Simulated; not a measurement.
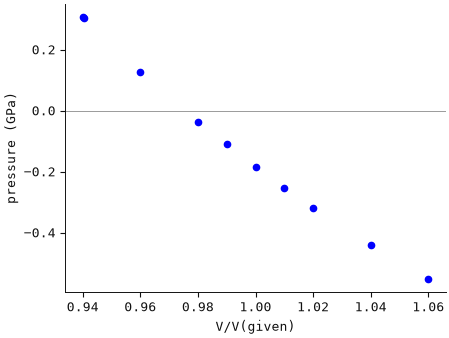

The plot gives the computed pressure against V/V(given).

Computed with an electronic-structure code: periodic Kohn-Sham DFT of a crystal at fixed atoms, scaled to the stated factor times the given cell; pressure positive in compression, energy less spherical unpolarised free atoms. Level: PBE.

**For which of these solids was it computed?**
A. TiS₂, P-3m1 (No. 164), 19.1 Å³/atom
B. Na, Im-3m (No. 229), 38.0 Å³/atom
C. ZrB₂, P6/mmm (No. 191), 10.2 Å³/atom

B, Na: pressure from −0.552 GPa to 0.307 GPa. The others give: TiS₂, pressure from −3.1 GPa to 7.2 GPa; ZrB₂, pressure from −10.5 GPa to 13.4 GPa.

For TiS₂, limits of the calculation: no gap: field gradients move with the k mesh; the atomic fractions, and in a volume scan the shape, are frozen while scaling, which makes layered, chain and framework solids too stiff.

For ZrB₂, limits of the calculation: no gap: field gradients move with the k mesh; the atomic fractions, and in a volume scan the shape, are frozen while scaling, which makes layered, chain and framework solids too stiff.

Cost: 18 timed runs behind this took 3.1 to 8.6 s of wall time each (median 3.7 s), on one thread of Arm Neoverse V1 or Arm Neoverse V2. Launch command of the longest: `dft run input.yaml --threads 1 --pin off --max-ram 6144MiB --backend cpu --events-out ev --progress --plain --runs-dir out`. The hosts were shared, and the program was a development build.
